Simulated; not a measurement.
## Single-point calculation of Mo

- system: Mo (Im-3m, 2 atoms in the cell)
- method: DFT, PBEsol, plane waves, PAW, spin-polarised

The structure derives from a Materials Project entry. Some settings of this run were made unusual or wrong on purpose.

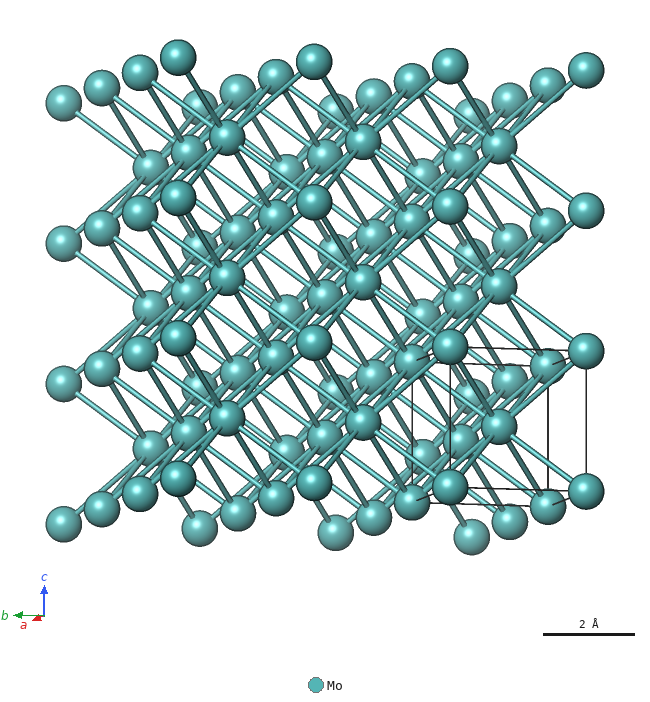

**Figure 1.** The structure as given in the input (ball-and-stick view of the cell of the calculation, repeated 3 × 3 × 3, seen at an oblique angle). Near neighbours in the crystal (not all of them lie inside the picture): Mo has 8 Mo at 2.71 Å.

Input:
```yaml
crystal:
  lattice:
    - [3.1293399667, 0.0, 0.0]
    - [0.0, 3.1293399667, 0.0]
    - [0.0, 0.0, 3.1293399667]
  atoms:
    - { symbol: Mo, position: [0.0, 0.0, 0.0] }
    - { symbol: Mo, position: [0.5, 0.5, 0.5] }
basis:
  ecutwfc: 420
kpoints:
  mp_grid: { grid: [16, 16, 16] }
hamiltonian:
  xc: pbesol
scf:
  occupations: { method: gaussian, width: 0.1 }
  max_iter: 50
output:
  forces: true
  eigenvalues: true
  stress: true
magnetization:
  spin_polarized: true
  initial_magnetization: 7
```

Hardware: 1 thread of Arm Neoverse V2, 128 GiB of memory available, shared host.

Launch command:
```bash
dft run input.yaml --threads 1 --pin off --max-ram 2560MiB --backend cpu --events-out ev --progress --plain --runs-dir out
```

Log:
```
Engine: dft, aarch64-unknown-linux-gnu
Pseudopotentials: kind: paw
Pseudopotential: Mo, paw, valence charge 14, recommended cutoff 420 eV (normal), Mo.paw
Functional definition: PBEsol
  exchange = pbesol_x
  correlation = pbesol_c
Crystal: 2 atoms, lattice volume = 30.645 Å³
Basis set: ecut = 420 eV, 619 PW (Γ), exchange–correlation on 48×48×48 points (8 copies of the dense FFT grid, shifted against one another)
Bands: 22, of which v1, the nominal top of the filled ones, is band 14 counted from 1 (13 counted from 0)
Symmetry: 96 space group operations
Space group: Im-3m (ITA 229), of the structure as read, at distance tolerance 3.1e-5 Å
Magnetic group: BNS 229.140 (UNI 1642), of the structure as read, at distance tolerance 3.1e-5 Å
k-points: 165 of 4096
Non-local potential: Mo, projectors of the file, l = 0: 3, l = 1: 2, l = 2: 2, l = 3: 1
PAW form: soft (Blöchl's): semilocal exchange-correlation on the pseudo side does not see the compensation charge
PAW frozen core: Mo, regenerated for the run's functional, and the local potential with it (the file was generated under x = pbe(κ = 0.804, μ = 0.2195149727645171), c = pbe(β = 0.06672455060314922))
PAW one-centre angular grid: Mo, 590 points (default); XC on 64 Gauss nodes
Initial density: superposition of atomic densities (chi_scale 0.1, normalization cell)
Starting moments: Σ|m| = 7 μB on 2 of 2 sites
Initial wavefunctions: pseudopotential atomic-orbital guess
Functional: x = pbesol(κ = 0.804, μ = 0.12345679012345678), c = pbesol(β = 0.046)
SCF iter   1: F=—  HF=-9786.742090 eV  |F-HF|=—  |Δ(HF+E_count)|=         —  Δρ=3.53e-2 (↑3.53e-2 ↓2.25e-2)  dr2=9.71e-1  dr2_m=1.65e-2  M=7.000 μB ∫|m|=7.000 μB  β_m=0.30  ethr=3.10e-3  ⟨swp⟩=5.0  Hψ=30594  notcnv=0
Mixer restart at iter 1: flushing history
preconditioner: auto → none  [metal: Δε(μ)=0.012 eV  Ē_g=8.062 eV  σ=0.100 eV  W_gap=0.07  n_scr=6 (ndim 8)  ℏωp=23.2 eV  f_vac=0.000  D(μ)=3.39/eV (n_scr^D=32)  sad-step TF]
SCF iter   2: F=—  HF=-9796.992567 eV  |F-HF|=—  |Δ(HF+E_count)|=         —  Δρ=1.67e-1 (↑1.67e-1 ↓1.15e-1)  dr2=2.40e0  dr2_m=5.19e0  M=0.576 μB ∫|m|=0.576 μB  β_m=0.30  ethr=3.10e-3  ⟨swp⟩=2.0  Hψ=11396  notcnv=0  defer=33
Mixer restart at iter 2: flushing history
SCF iter   3: F=—  HF=-9795.570501 eV  |F-HF|=—  |Δ(HF+E_count)|=    1.42e0  Δρ=1.12e-1 (↑1.12e-1 ↓8.72e-2)  dr2=6.05e-1  dr2_m=2.63e0  M=0.427 μB ∫|m|=0.427 μB  β_m=0.58  ethr=3.10e-3  ⟨swp⟩=2.3  Hψ=12478  notcnv=0  defer=454
SCF iter   4: F=—  HF=-9794.941689 eV  |F-HF|=—  |Δ(HF+E_count)|=   6.29e-1  Δρ=1.58e-2 (↑1.58e-2 ↓1.45e-2)  dr2=3.08e-3  dr2_m=6.33e-2  M=0.086 μB ∫|m|=0.086 μB  β_m=0.63  ethr=2.16e-3  ⟨swp⟩=2.4  Hψ=13405  notcnv=0  defer=633
SCF iter   5: F=—  HF=-9794.941493 eV  |F-HF|=—  |Δ(HF+E_count)|=   1.96e-4  Δρ=1.29e-3 (↑1.06e-3 ↓1.29e-3)  dr2=1.97e-4  dr2_m=2.78e-4  M=0.010 μB ∫|m|=0.011 μB  β_m=0.81  ethr=1.10e-5  ⟨swp⟩=2.1  Hψ=12156  notcnv=0  defer=635
SCF iter   6: F=—  HF=-9794.941831 eV  |F-HF|=—  |Δ(HF+E_count)|=   3.38e-4  Δρ=1.18e-4 (↑1.18e-4 ↓8.55e-5)  dr2=7.52e-7  dr2_m=2.51e-6  M=0.000 μB ∫|m|=0.001 μB  β_m=0.91  ethr=7.02e-7  ⟨swp⟩=2.5  Hψ=11003  notcnv=0  defer=635
SCF iter   7: F=—  HF=-9794.941830 eV  |F-HF|=—  |Δ(HF+E_count)|=   6.35e-7  Δρ=2.15e-5 (↑1.62e-5 ↓2.15e-5)  dr2=6.35e-9  dr2_m=9.87e-8  M=0.000 μB ∫|m|=0.000 μB  β_m=0.95  ethr=2.68e-9  ⟨swp⟩=2.0  Hψ=11945  notcnv=0  defer=637
SCF iter   8: F=—  HF=-9794.941831 eV  |F-HF|=—  |Δ(HF+E_count)|=   1.43e-7  Δρ=1.67e-6 (↑1.67e-6 ↓1.07e-6)  dr2=2.00e-10  dr2_m=4.55e-10  M=0.000 μB ∫|m|=0.000 μB  β_m=0.98  ethr=2.27e-11  ⟨swp⟩=2.4  Hψ=12350  notcnv=0  defer=637
SCF iter   9: F=—  HF=-9794.941831 eV  |F-HF|=—  |Δ(HF+E_count)|=  4.84e-10  Δρ=1.55e-7 (↑8.57e-8 ↓1.55e-7)  dr2=2.48e-12  dr2_m=3.47e-12  M=0.000 μB ∫|m|=0.000 μB  β_m=0.99  ethr=1.00e-12  ⟨swp⟩=2.0  Hψ=11574  notcnv=0  defer=637
SCF iter  10: F=-9794.941831 eV  HF=-9794.941831 eV  |F-HF|=0.00e0  |Δ(HF+E_count)|=  3.64e-12  Δρ=1.41e-8 (↑6.87e-9 ↓1.41e-8)  dr2=1.10e-13  dr2_m=1.14e-14  M=0.000 μB ∫|m|=0.000 μB  ethr=1.00e-12  ⟨swp⟩=5.1  Hψ=22934  notcnv=0
SCF 1 converged in 10 iterations: F = -9794.941831 eV  dr2 = 1.10e-13
  greatest PAW one-centre occupation: 0.999 electrons in one spin orbital (limit 2), on the Mo atom at site 1 (counted from 0), in its partial waves of l = 0
```

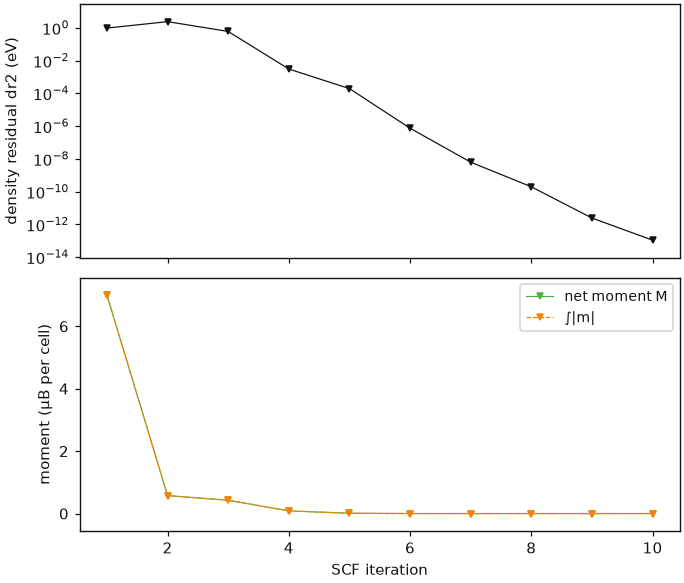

**Figure 2.** Convergence of the self-consistent field: density residual dr2 and magnetic moment against the SCF iteration. The residual comes down, with one marked jump up, by a factor of about 2.5, at step 2. The net moment goes from 7.0 to 0.0 μB per cell, and ∫|m| falls to zero.

```
WARN: the starting moments were not kept: the SCF closed with an absolute magnetisation of 1.0e-7 μB, where they sum to 7 μB in size (2 sites). That is at most 0.1 of that sum. Measured as dr2_m measures the in/out step, that magnetisation stands 1.5e-15 eV from none, at or under the dr2_threshold of 1.0e-7 eV: it is no larger than a step whose dr2_m would equal this threshold. The system may hold no moment; this SCF shows only that its start led to no more than that. To try another start: raise the starting moments (crystal.atoms[].spin, magnetization.per_species, magnetization.initial_magnetization, or on a non-collinear deck that types none of these the spinor_matrix: blocks that start its atoms; where the total moment is fixed, keep their sum and leave initial_magnetization as it is; typed ones take the place of any that the run laid by itself, positive ones on a crystal's lanthanoids without a Hubbard term where scf.initial_density.shell_occupations: [] is typed) or, if the notice of its spin-set hold's release reads "site moments contracting" or "site moments show no strong build", lengthen the hold (scf.mixing.spin_hold: { on: { confirm: 4 } }). Each may lead to a state that holds a moment. A second SCF, from the converged charge density, with the starting moments and any scf.initial_density.shell_occupations laid on it anew, would have followed, and was not run: the deck does not ask for one (magnetization.retry_lost_moments is false, the default). To let it run, set magnetization.retry_lost_moments: true and run the deck again, where that key's refused combinations let it; where memory then withholds it, that run's warning says so.
SCF converged after 10 iterations
Magnetization: 0.0000 μB (14.0000 up, 14.0000 down)
Absolute magnetization: 0.0000 μB (∫|ρ↑−ρ↓|, with the PAW one-centre terms)
Spin contamination: 0.0000 ħ² per cell (⟨S²⟩ above its minimum at these occupations)
Per-site moments (μB) at R_I (Å): [(2.230975508891242e-8, 1.1179112621490617), (2.230975508891242e-8, 1.1179112621490617)]
Free energy (F): -9794.941831 eV
Harris-Foulkes:  -9794.941831 eV  (|F-HF|=0.00e0)
Internal energy: -9794.935801 eV  (E = F + TS)
E sigma→0 (E₀):  -9794.938816 eV
Entropy (-TS):   -0.006030 eV (-3.015 meV/atom)
Fermi energy:    21.478096 eV
--- Per-component energies (eV) ---
  E_band       = -99.338406
  E_kinetic    = 883.284973
  E_local      = -1541.294958  (includes V_loc(G=0)·N_el)
  E_nonlocal   = 289.125477
  E_hartree    = 508.855045
  E_xc         = -365.446522
  E_vxc        = -457.790335  (∫ρ·V_xc dr)
  E_paw        = -6287.678506  (= ΣΔE_a)
  E_vpaw       = -290.373721  (= ΣTr[D̂ρ^β])
  E_aug_tail   = 0.000082  (compensation charges beyond the density's cutoff)
  E_ewald      = -3282.199991
  E_core_change = 0.418599  (= ΣΔE_core)
  E_smearing   = -0.006030  (= −TS)
  E_closure    = 0.000000  (closes the sum)
  Σ components = -9794.941831   (vs F -9794.941831, Δ=0.00e0)
--- Forces (eV/Å), atoms counted from 1 ---
  atom   1  Mo     0.00000000    -0.00000000     0.00000000
  atom   2  Mo    -0.00000000    -0.00000000    -0.00000000
  max |Σ_I F_I| component: 7.89e-30 eV/Å
--- Stress (GPa, compression-positive) ---
        0.059630       0.000000      -0.000000
        0.000000       0.059630      -0.000000
       -0.000000      -0.000000       0.059630
  P = ⅓ Tr σ = 0.0596 GPa (0.596 kbar)
--- Band table (eV; the first three rows and the last of 330) ---
  k-point 0 ↑: bands = ["-39.7343", "-39.2438", "-13.9974", "-13.9974", "-13.9974", "-12.9663", "-12.9663", "-12.9663", "14.1272", "15.8466", "15.8466", "20.0612", "20.0612", "20.0612", "23.1461", "23.1461", "25.5864", "25.5864", "25.5864", "30.6275", "30.6275", "30.6275"]
  k-point 1 ↑: bands = ["-39.7289", "-39.2477", "-13.9984", "-13.9872", "-13.9872", "-12.9881", "-12.9759", "-12.9759", "14.2167", "15.8934", "15.9257", "20.0547", "20.0547", "20.1003", "23.0239", "23.1884", "25.3154", "25.3154", "25.5084", "30.3827", "30.9946", "30.9946"]
  k-point 2 ↑: bands = ["-39.7130", "-39.2595", "-14.0003", "-13.9571", "-13.9571", "-13.0508", "-13.0042", "-13.0042", "14.4791", "16.0335", "16.1546", "20.0411", "20.0411", "20.2171", "22.6764", "23.3121", "24.6715", "24.6715", "25.2827", "29.7312", "31.9246", "31.9247"]
  k-point 164 ↓: bands = ["-39.4225", "-39.4225", "-13.7301", "-13.7301", "-13.7301", "-13.7301", "-13.7301", "-13.7301", "18.7905", "18.7905", "18.7905", "18.7905", "18.7905", "18.7905", "23.9683", "23.9683", "23.9683", "23.9683", "31.1734", "31.1734", "33.2181", "33.2181"]
```

Outcome:

| quantity | value |
| --- | --- |
| outcome | converged |
| space group (tolerance 0.01 Å) | Im-3m (229) |
| electrons treated | 28 |
| free energy | −9794.9418 eV |
| Fermi energy | 21.478 eV |
| gap on the k-point mesh | none (metallic) |
| net moment of the cell | 0.00 μB |
| integrated absolute moment | 0.00 μB |
| pressure | 0.06 GPa |
| largest force (length of the vector) | under 0.001 eV/Å |
| wall time | 14 s |
| peak memory | 0.42 GiB |

Notes:

The input was spoiled on purpose: a spin that needn't suit the system (`magnetization`). It hardly changed the energy here: the run converged to that of the sound run within 1 meV per atom. The program warns: starting moments were lost or changed.
